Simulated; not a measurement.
**Run report: Al₂Cu, single-point calculation**

The run: single-point calculation of Al₂Cu (3 atoms in the cell). Method and program: DFT, r2SCAN, plane waves, PAW, no spin polarisation.

The structure derives from a Materials Project entry. Figures and captions count atoms from 1; the log counts them from 0 in places.

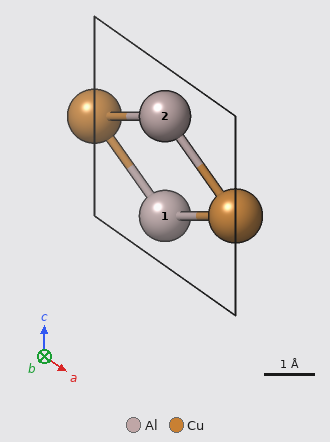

Figure 1. The structure (ball-and-stick view of the reduced cell, along the b axis; atoms are numbered from 1 in the order of the input). An atom can appear more than once, as a periodic image. Near neighbours in the periodic cell (some may lie outside the picture): Al has 4 Cu at 2.48 Å; Cu has 8 Al at 2.48 Å.

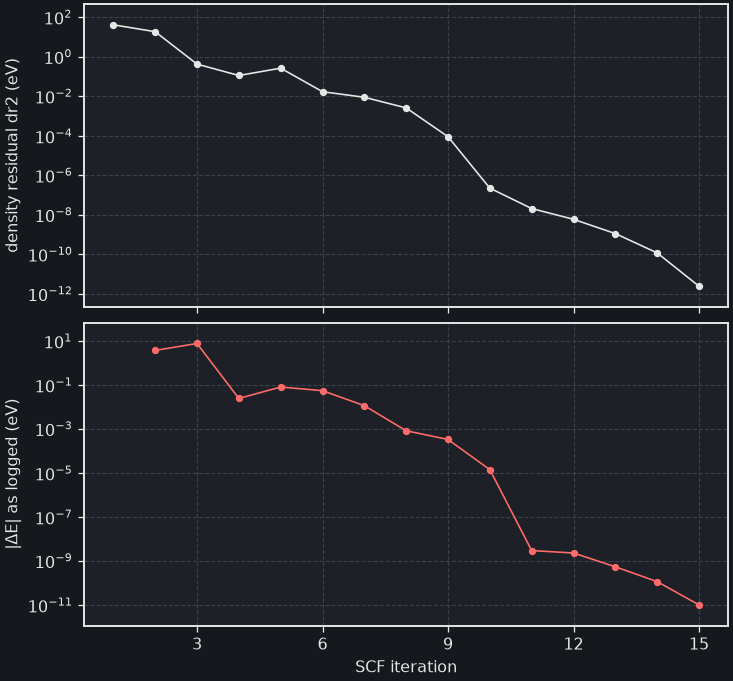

Figure 2. Convergence of the self-consistent field: density residual dr2 and size of the energy change against the SCF iteration. The residual comes down, with one marked jump up, by a factor of about 2.5, at step 5.

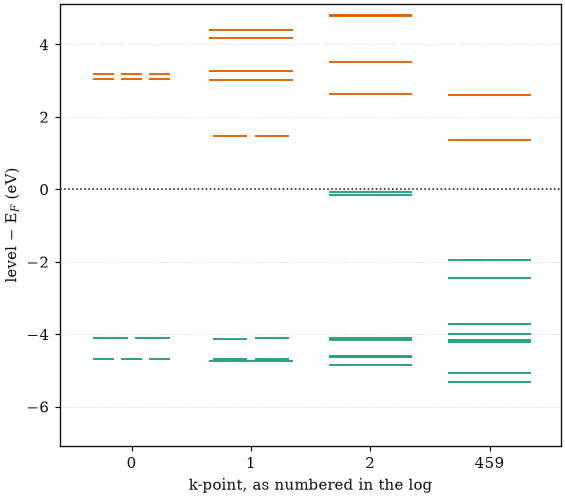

Figure 3. Kohn–Sham levels near the Fermi level (dotted) at the few k-points that the log prints; levels within 0.02 eV of each other stand side by side. The system is metallic on the full mesh.

The input and output of the run follow.

## Input file
```yaml
crystal:
  lattice:
    - [4.0547150336, 0.0, 0.0]
    - [0.0, 5.7339750267, 0.0]
    - [2.0273575168, 2.8669875134, 2.0273575168]
  atoms:
    - { symbol: Al, position: [0.5, 0.75, 0.0] }
    - { symbol: Al, position: [0.5, 0.25, 0.0] }
    - { symbol: Cu, position: [0.0, 0.5, 0.0] }
kpoints:
  mp_grid: { grid: [9, 6, 17] }
hamiltonian:
  xc: r2scan
scf:
  occupations: { method: gaussian, width: 0.1 }
  initial_density: { chi_scale: 0.3 }
output:
  forces: true
  eigenvalues: true
  stress: true
accuracy: high
```

Command:
```bash
dft run input.yaml --threads 2 --pin off --max-ram 5120MiB --backend cpu --events-out ev --progress --plain --runs-dir out
```

## Output
```
Warning: 32 symmetry operations that the atoms keep within the bar at which the run's group was sought (crystal.symmetry.tolerance 1.0e-5, or twice it) were not taken beside the 16 unitary ones that the detection took (of a slab, those that keep its plane). If the more symmetric cell is meant, write the vectors of crystal.lattice to more decimals, or, with the positions in fractional coordinates, give it by lengths and angles (which lays the cell in the standard orientation, to which the deck's other Cartesian keys then refer), with the lengths that are meant to be equal typed equal, the angles likewise, and each angle that the symmetry fixes typed at its exact value (of a frozen-density pass: in the run whose state it reads). The detection then takes those 32 too, where the atoms keep them as a group. The lattice (crystal.lattice as typed, or as saved on a frozen-density pass laid at its state's geometry) misses each of them by more than the tolerance, the farthest off changing a squared length by the fraction 9.0e-5. The run does not impose them: its cell is that one, or, where this deck is also told that its lattice was moved onto its group, that cell laid onto the operations that were taken. If the cell is strained on purpose, what lies past the tolerance is rightly left out.
Warning: crystal.symmetry: narrowed to the stabiliser of the k-point mesh — unitary ops 16 → 2; excluded 14 operations that carry a point of the 9×6×17 mesh (shift [0, 0, 0]) off the mesh (the run samples exactly the mesh kpoints.mp_grid names, as under crystal.symmetry.detect: false, and its converged state has the mesh's symmetry, not the crystal's; ε∞, the Born charges and the force constants of a linear response (`dielectric:` by the response, `phonons.method: dfpt`) are averaged over those of the crystal's operations that the state keeps within a tolerance, where `mesh_tensors`, `unaveraged_element` or `gamma_mean_max_change_ev_ang2` stands beside them; a row that `dielectric.field_direction` solves alone is averaged likewise, with nothing beside; a Γ-centred mesh of equal divisions is mapped onto itself by every operation and keeps the whole group, as does a half-shifted one under kpoints.further_shifts: images)
Engine: dft, x86_64-unknown-linux-gnu
Pseudopotentials: kind: paw
Pseudopotential: Al, paw, valence charge 3, recommended cutoff 500 eV (meta_gga), Al.paw
Pseudopotential: Cu, paw, valence charge 19, recommended cutoff 500 eV (meta_gga), Cu.paw
Functional definition: r2SCAN
  parameter k0 = 0.174
  parameter k1 = 0.065
  parameter a1 = 4.9479
  exchange = r2scan_x(k0 = k0, k1 = k1, a1 = a1)
  correlation = r2scan_c
Crystal: 3 atoms, lattice volume = 47.135 Å³
Basis set: ecut = 500 eV, 1243 PW (Γ), exchange–correlation on 180×240×180 points (125 copies of the dense FFT grid, shifted against one another)
Bands: 17, of which v1, the nominal top of the filled ones, is band 13 counted from 1 (12 counted from 0)
Symmetry: 2 space group operations
k-points: 460 of 918
Non-local potential: Al, projectors of the file, l = 0: 2, l = 1: 2, l = 2: 1
Non-local potential: Cu, projectors of the file, l = 0: 3, l = 1: 2, l = 2: 3, l = 3: 1
PAW form: soft (Blöchl's): semilocal exchange-correlation on the pseudo side does not see the compensation charge
PAW frozen core: Al, regenerated for the run's functional (the file was generated under x = pbe(κ = 0.804, μ = 0.2195149727645171), c = pbe(β = 0.06672455060314922))
PAW frozen core: Cu, regenerated for the run's functional (the file was generated under x = pbe(κ = 0.804, μ = 0.2195149727645171), c = pbe(β = 0.06672455060314922))
PAW one-centre angular grid: Al, 302 points (default); XC on 160 Gauss nodes
PAW one-centre angular grid: Cu, 590 points (default); XC on 160 Gauss nodes
Initial density: superposition of atomic densities (chi_scale 0.3, normalization cell, long waves kept (reshape's long-wave potential 0.00 eV rms))
Initial wavefunctions: pseudopotential atomic-orbital guess
Functional: x = r2scan, c = r2scan; τ floored in thin density (d = 2e-4 eV/Å³)
SCF iter   1: F=—  HF=-7716.592532 eV  |F-HF|=—  |Δ(HF+E_count)|=         —  Δρ=3.43e-1  dr2=4.15e1  dr2_τ=1.16e-1  ethr=3.10e-3  ⟨swp⟩=5.2  Hψ=39980  notcnv=0
preconditioner: auto → Kerker (q_TF=auto, 2.455 Å⁻¹)  [metal: Δε(μ)=0.010 eV  Ē_g=7.547 eV  σ=0.100 eV  W_gap=0.06  n_scr=14 (ndim 8)  ℏωp=22.3 eV  f_vac=0.000  D(μ)=1.10/eV (n_scr^D=8)]
SCF iter   2: F=—  HF=-7720.265931 eV  |F-HF|=—  |Δ(HF+E_count)|=    3.67e0  Δρ=2.79e-1  dr2=1.86e1  dr2_τ=1.73e-1  ethr=3.10e-3  ⟨swp⟩=4.0  Hψ=30717  notcnv=0  defer=98
SCF iter   3: F=—  HF=-7712.681376 eV  |F-HF|=—  |Δ(HF+E_count)|=    7.58e0  Δρ=4.74e-2  dr2=4.25e-1  dr2_τ=3.08e-3  ethr=3.10e-3  ⟨swp⟩=3.3  Hψ=24577  notcnv=0  defer=130
SCF iter   4: F=—  HF=-7712.657286 eV  |F-HF|=—  |Δ(HF+E_count)|=   2.41e-2  Δρ=1.70e-2  dr2=1.13e-1  dr2_τ=2.08e-3  ethr=1.70e-3  ⟨swp⟩=2.0  Hψ=16742  notcnv=0  defer=129
SCF iter   5: F=—  HF=-7712.736785 eV  |F-HF|=—  |Δ(HF+E_count)|=   7.95e-2  Δρ=2.79e-2  dr2=2.65e-1  dr2_τ=8.87e-4  ethr=4.51e-4  ⟨swp⟩=2.3  Hψ=16903  notcnv=0  defer=128  recentre
SCF iter   6: F=—  HF=-7712.682533 eV  |F-HF|=—  |Δ(HF+E_count)|=   5.43e-2  Δρ=7.35e-3  dr2=1.71e-2  dr2_τ=4.33e-4  ethr=4.51e-4  ⟨swp⟩=2.0  Hψ=13584  notcnv=0  defer=128
SCF iter   7: F=—  HF=-7712.693874 eV  |F-HF|=—  |Δ(HF+E_count)|=   1.13e-2  Δρ=5.25e-3  dr2=8.91e-3  dr2_τ=4.56e-5  ethr=6.83e-5  ⟨swp⟩=2.0  Hψ=14069  notcnv=0  defer=127
SCF iter   8: F=—  HF=-7712.694693 eV  |F-HF|=—  |Δ(HF+E_count)|=   8.19e-4  Δρ=2.69e-3  dr2=2.59e-3  dr2_τ=7.60e-6  ethr=3.56e-5  ⟨swp⟩=2.0  Hψ=11597  notcnv=0  defer=127
SCF iter   9: F=—  HF=-7712.694365 eV  |F-HF|=—  |Δ(HF+E_count)|=   3.29e-4  Δρ=4.97e-4  dr2=9.03e-5  dr2_τ=3.77e-7  ethr=1.04e-5  ⟨swp⟩=2.0  Hψ=10781  notcnv=0  defer=127
SCF iter  10: F=—  HF=-7712.694351 eV  |F-HF|=—  |Δ(HF+E_count)|=   1.40e-5  Δρ=2.13e-5  dr2=2.25e-7  dr2_τ=2.63e-9  ethr=3.61e-7  ⟨swp⟩=2.6  Hψ=11055  notcnv=0  defer=127
iter 11 met the thresholds in force, and the SCF goes on for the forces or the stress (scf.convergence.dr2_threshold)
SCF iter  11: F=-7712.694351 eV  HF=-7712.694351 eV  |F-HF|=1.79e-9  |Δ(HF+E_count)|=   2.94e-9  Δρ=5.83e-6  dr2=2.09e-8  dr2_τ=6.59e-11  ethr=4.00e-10  ⟨swp⟩=6.4  Hψ=37336  notcnv=0
SCF iter  12: F=—  HF=-7712.694351 eV  |F-HF|=—  |Δ(HF+E_count)|=   2.28e-9  Δρ=4.16e-6  dr2=5.96e-9  dr2_τ=5.83e-11  ethr=8.36e-11  ⟨swp⟩=2.1  Hψ=10751  notcnv=0
SCF iter  13: F=—  HF=-7712.694351 eV  |F-HF|=—  |Δ(HF+E_count)|=  5.39e-10  Δρ=1.79e-6  dr2=1.13e-9  dr2_τ=8.01e-12  ethr=2.38e-11  ⟨swp⟩=2.3  Hψ=12160  notcnv=0
SCF iter  14: F=—  HF=-7712.694351 eV  |F-HF|=—  |Δ(HF+E_count)|=  1.14e-10  Δρ=5.75e-7  dr2=1.19e-10  dr2_τ=1.17e-12  ethr=4.52e-12  ⟨swp⟩=2.4  Hψ=10660  notcnv=0
SCF iter  15: F=-7712.694351 eV  HF=-7712.694351 eV  |F-HF|=4.55e-12  |Δ(HF+E_count)|=  1.00e-11  Δρ=8.39e-8  dr2=2.45e-12  dr2_τ=2.75e-14  ethr=1.00e-12  ⟨swp⟩=5.5  Hψ=31087  notcnv=0
SCF 1 converged in 15 iterations: F = -7712.694351 eV  dr2 = 2.45e-12
  greatest PAW one-centre occupation: 1.000 electrons in one spin orbital (limit 2), on the Cu atom at site 2 (counted from 0), in its partial waves of l = 0
SCF converged after 15 iterations
Free energy (F): -7712.694351 eV
Harris-Foulkes:  -7712.694351 eV  (|F-HF|=4.55e-12)
Internal energy: -7712.690366 eV  (E = F + TS)
E sigma→0 (E₀):  -7712.692358 eV
Entropy (-TS):   -0.003985 eV (-1.328 meV/atom)
Fermi energy:    9.298634 eV
--- Per-component energies (eV) ---
  E_band       = -517.894008
  E_kinetic    = 346.477012
  E_local      = -5896.310660  (includes V_loc(G=0)·N_el)
  E_nonlocal   = 404.484264
  E_hartree    = 2643.967574
  E_xc         = -158.843394
  E_vxc        = -190.050607  (∫ρ·V_xc dr)
  E_paw        = -2616.020772  (= ΣΔE_a)
  E_vpaw       = -482.573604  (= ΣTr[D̂ρ^β])
  E_aug_tail   = 0.000146  (compensation charges beyond the density's cutoff)
  E_vtau       = 12.144159  (kinetic-family band-sum trace: ∫τ·v_τ [+ j·A + Jᵃ·Aᵃ] dr)
  E_ewald      = -2436.023211
  E_core_change = -0.421324  (= ΣΔE_core)
  E_smearing   = -0.003985  (= −TS)
  E_closure    = 0.000000  (closes the sum)
  Σ components = -7712.694351   (vs F -7712.694351, Δ=0.00e0)
--- Forces (eV/Å), atoms counted from 1 ---
  atom   1  Al    -0.00497293     0.00246625    -0.01271237
  atom   2  Al     0.00497293    -0.00246625     0.01271237
  atom   3  Cu     0.00000000     0.00000000     0.00000000
  max |Σ_I F_I| component: 0.00e0 eV/Å
--- Stress (GPa, compression-positive) ---
        0.049614       0.280424       0.162678
        0.280424      -0.590357      -0.159950
        0.162678      -0.159950       0.581246
  P = ⅓ Tr σ = 0.0135 GPa (0.135 kbar)
--- Band table (eV; the first three rows and the last of 460) ---
  k-point 0: bands = ["-108.4363", "-64.2287", "-64.2249", "-64.2217", "-1.4953", "4.6023", "4.6035", "4.6062", "5.1781", "5.1813", "12.3330", "12.3349", "12.3358", "12.4696", "12.4710", "12.4715", "14.4542"]
  k-point 1: bands = ["-108.4363", "-64.2287", "-64.2249", "-64.2217", "-1.3636", "4.5626", "4.6235", "4.6256", "5.1669", "5.1817", "10.7721", "10.7786", "12.3084", "12.5519", "13.4762", "13.6925", "15.3430"]
  k-point 2: bands = ["-108.4363", "-64.2288", "-64.2249", "-64.2218", "-0.9712", "4.4429", "4.6615", "4.6884", "5.1319", "5.1983", "9.1319", "9.2193", "11.9407", "12.8024", "14.0864", "14.1065", "14.5829"]
  k-point 459: bands = ["-108.4363", "-64.2288", "-64.2250", "-64.2218", "1.8742", "3.9894", "4.2200", "5.0840", "5.1326", "5.2941", "5.5909", "6.8577", "7.3351", "10.6575", "11.9005", "17.1850", "19.4652"]
```

## Results in brief

| quantity | value |
| --- | --- |
| outcome | converged |
| space group (tolerance 0.01 Å) | Fm-3m (225) |
| electrons treated | 25 |
| free energy | −7712.6944 eV |
| Fermi energy | 9.299 eV |
| gap on the k-point mesh | none (metallic) |
| pressure | 0.01 GPa |
| largest force (length of the vector) | 0.014 eV/Å |
| hardware | 2 threads of Intel Xeon @ 2.90GHz (Ice Lake), 192 GiB of memory available, shared host |
| wall time | 49 s (CPU time 95 s) |
| peak memory | 1.2 GiB |

## Remarks

Settings noted for this run: accuracy set to high; scf.initial_density.chi_scale set to 0.3; basis.ecutwfc removed. The program warns: near-symmetries of the structure were not used; the k-point mesh lowers the symmetry that the run can use.
